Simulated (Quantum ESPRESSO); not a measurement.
# Sr: 7 runs along one coordinate

System: Sr (3 atoms in the cell).
Method: Kohn-Sham DFT of a periodic cell, PBE, SSSP 1.3 efficiency PBE, no spin polarisation (Quantum ESPRESSO 7.5).

The 7 runs differ only in the geometry, by an even scaling of the cell at fixed fractional positions. The structure derives from a Materials Project entry.

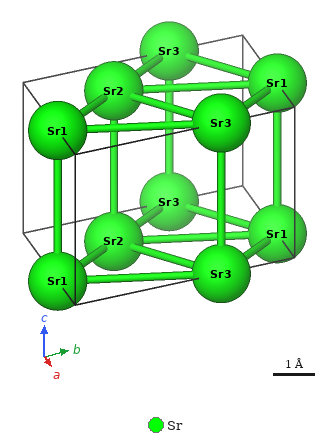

Figure 1. The structure of run 4 (ball-and-stick view of the cell of the calculation, seen slightly off an axis; atoms are numbered from 1 in the order of the input). An atom can appear more than once, as a periodic image.

### Input file of run 4
```
&CONTROL
  calculation = 'scf'
  prefix = 'pwscf'
  outdir = './tmp'
  pseudo_dir = './pseudo'
  tprnfor = .true.
  tstress = .true.
  disk_io = 'low'
/
&SYSTEM
  ibrav = 0
  nat = 3
  ntyp = 1
  ecutwfc = 55
  ecutrho = 440
  nbnd = 22
  occupations = 'smearing'
  smearing = 'fd'
  degauss = 0.00367493
/
&ELECTRONS
  conv_thr = 6d-10
  electron_maxstep = 120
  mixing_beta = 0.5
/
ATOMIC_SPECIES
Sr    87.6200 Sr_pbe_v1.uspp.F.UPF
CELL_PARAMETERS angstrom
   7.0659524677    0.0000000000    0.0000000000
  -3.5329762338    6.1192943389    0.0000000000
   0.0000000000    0.0000000000    3.8166326050
ATOMIC_POSITIONS crystal
Sr     0.6657832900    0.0000000000    0.0000000000
Sr     0.3342167100    0.3342167100    0.0000000000
Sr     0.0000000000    0.6657832900    0.0000000000
K_POINTS automatic
5 5 7 0 0 0
```

### File pp_density.in of run 4
```
&INPUTPP
  prefix = 'pwscf'
  outdir = './tmp'
  filplot = 'density.dat'
  plot_num = 0
/
&PLOT
  nfile = 1
  filepp(1) = 'density.dat'
  iflag = 3
  output_format = 6
  fileout = 'density.cube'
/
```

### File pp_potential.in of run 4
```
&INPUTPP
  prefix = 'pwscf'
  outdir = './tmp'
  filplot = 'potential.dat'
  plot_num = 11
/
&PLOT
  nfile = 1
  filepp(1) = 'potential.dat'
  iflag = 3
  output_format = 6
  fileout = 'potential.cube'
/
```

Command:
```bash
OMP_NUM_THREADS=1 pw.x -in pw.in > pw.out
OMP_NUM_THREADS=1 pp.x -in pp_density.in > pp_density.out
OMP_NUM_THREADS=1 pp.x -in pp_potential.in > pp_potential.out
```

Lattice vectors (Å) and fractional positions of run 4:
```
   7.065952    0.000000    0.000000
  -3.532976    6.119294    0.000000
   0.000000    0.000000    3.816633
Sr  0.665783  0.000000  0.000000
Sr  0.334217  0.334217  0.000000
Sr -0.000000  0.665783  0.000000
```

Run 2 has the same physical settings and fractional positions; its lattice vectors (Å) are:
```
   6.970455    0.000000    0.000000
  -3.485227    6.036591    0.000000
   0.000000    0.000000    3.765050
```

### Results, with one run withheld

| run | volume per atom (Å³) | free energy per atom, from the lowest run given (meV) | pressure (GPa) |
| --- | --- | --- | --- |
| 1 | 51.708 | 5.86 | 0.59 |
| 2 | 52.808 | ? | ? |
| 3 | 53.908 | 0.67 | 0.18 |
| 4 | 55.009 | 0.00 | 0.02 |
| 5 | 56.109 | 0.42 | −0.14 |
| 6 | 57.209 | 1.82 | −0.27 |
| 7 | 58.309 | 4.12 | −0.40 |

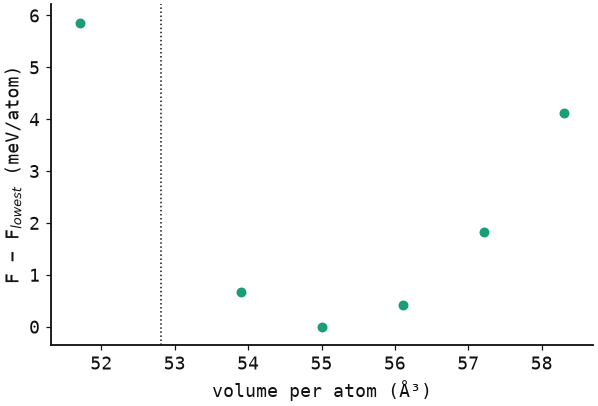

Figure 2. Free energy per atom of the runs given; the dotted line marks run 2.

What should run 2 give?

A cubic polynomial in V^(−2/3) (the Birch–Murnaghan form), fitted to the 6 runs given, misses them by at most 0.01 meV per atom. With x = V^(−2/3) − 0.06889 Å⁻², it reads F = 0.0057251 − 201.43 x + 6.43e+05 x² + 2.3239e+06 x³ (meV per atom). At run 2 it gives 2.58 meV per atom, and the run itself gives 2.57. The slope of the fit gives a pressure −dF/dV of 0.37 GPa there, and the run prints 0.37 GPa. The fit has its minimum at 55.117 Å³ per atom, where V d²F/dV² gives 7.93 GPa. Cell shape and fractional positions are held, so this is the stiffness under even scaling; the relaxed bulk modulus wasn't computed.

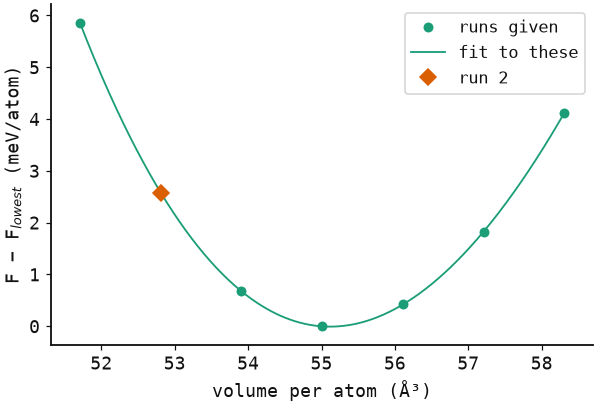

Figure 3. The fit and the withheld run.

### Some lines of the output (run 2)
```
[...]
     unit-cell volume          =    1069.1047 (a.u.)^3
     number of k points=    20  Fermi-Dirac smearing, width (Ry)=  0.0037
     total energy              =    -210.38328820 Ry
     total energy              =    -210.38544158 Ry
     total energy              =    -210.38654019 Ry
     total energy              =    -210.38661760 Ry
     total energy              =    -210.38662573 Ry
     total energy              =    -210.38662681 Ry
     total energy              =    -210.38662691 Ry
     the Fermi energy is     5.3655 ev
!    total energy              =    -210.38662693 Ry
     The total energy is F=E-TS. E is the sum of the following terms:
     Computing stress (Cartesian axis) and pressure
          total   stress  (Ry/bohr**3)                   (kbar)     P=        3.73
```

Notes on the run: negative rho.

Timing: 7 timed runs behind this (PBE single point; inputs of 3 atoms) took 42 to 49 s of wall time each (median 45 s), on one thread of AMD EPYC 9R14 (Zen 4). The hosts were shared with other jobs, which can slow a run.
